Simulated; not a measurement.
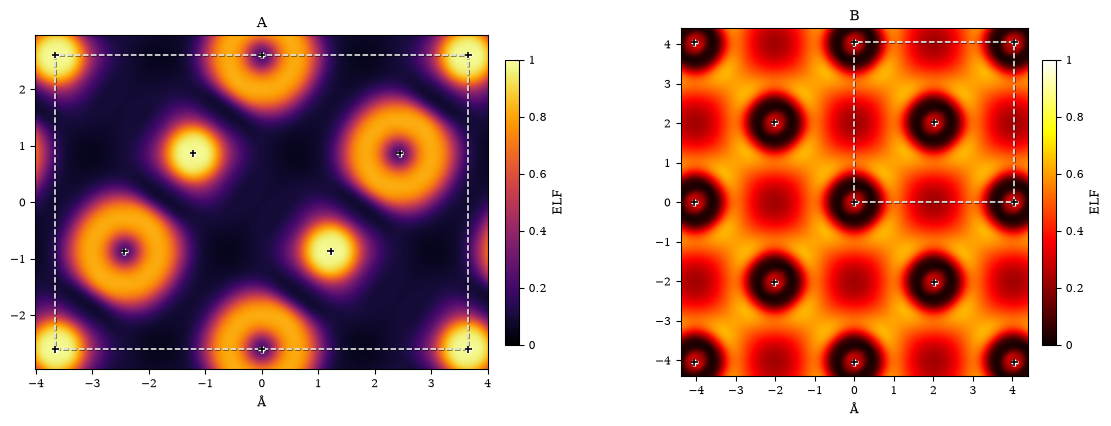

The electron localisation function of 2 systems, each on a plane through atoms (crosses mark nuclei in the plane).

These are results of Kohn-Sham DFT of a periodic cell, PBEsol, built-in PAW, not measurements.

System 1: Al, the (001) plane of the conventional cell. Space group Fm-3m.

```
Al
1.0
     4.04961    0.00000    0.00000
     0.00000    4.04961    0.00000
     0.00000    0.00000    4.04961
Al
4
Cartesian
  0.0000 0.0000 0.0000
  2.0248 2.0248 0.0000
  2.0248 0.0000 2.0248
  0.0000 2.0248 2.0248
```

System 2: CoO, the (110) plane of the conventional cell. Space group R-3m; a cell that goes back to a database of computed crystals (as listed there, or changed since), not necessarily the ambient phase; computed pressure about −9 GPa in this cell; spin-polarised.

```cif
data_structure
_symmetry_space_group_name_H-M 'P 1'
_symmetry_Int_Tables_number 1
_cell_length_a 3.0109
_cell_length_b 3.0109
_cell_length_c 7.3198
_cell_angle_alpha 90.000
_cell_angle_beta 90.000
_cell_angle_gamma 120.000
_cell_volume 57.47
loop_
_atom_site_label
_atom_site_type_symbol
_atom_site_fract_x
_atom_site_fract_y
_atom_site_fract_z
_atom_site_occupancy
Co1 Co 0.00000 0.00000 0.00000 1
Co2 Co 0.66667 0.33333 0.33333 1
Co3 Co 0.33333 0.66667 0.66667 1
O1 O 0.33333 0.66667 0.16667 1
O2 O 0.00000 0.00000 0.50000 1
O3 O 0.66667 0.33333 0.83333 1
```

Which map belongs to which system?

Panel A is system 2, CoO: the plane holds Co and O. Co–O (2.12 Å): the ELF peaks at about 0.80 in the valence shell of O, 0.6 Å from its nucleus, and is about 0.15 at the midpoint: no shared electron pair shows on this line. Panel B is system 1, Al: the plane holds Al. Al–Al (2.86 Å): the ELF peaks at about 0.65 between the atoms.

Wall times: PBEsol band structure, 0.61 s on 2 threads of Arm Neoverse V1; PBEsol single point (2 atoms), 12 s on one thread of Intel Xeon at 2.3 GHz. Launch command of the longer: `dft run input.yaml --threads 1 --pin off --max-ram 3584MiB --backend cpu --events-out ev --progress --plain --runs-dir out`. This isn't a like-for-like benchmark. The hosts were shared with other jobs. The program was a development build.
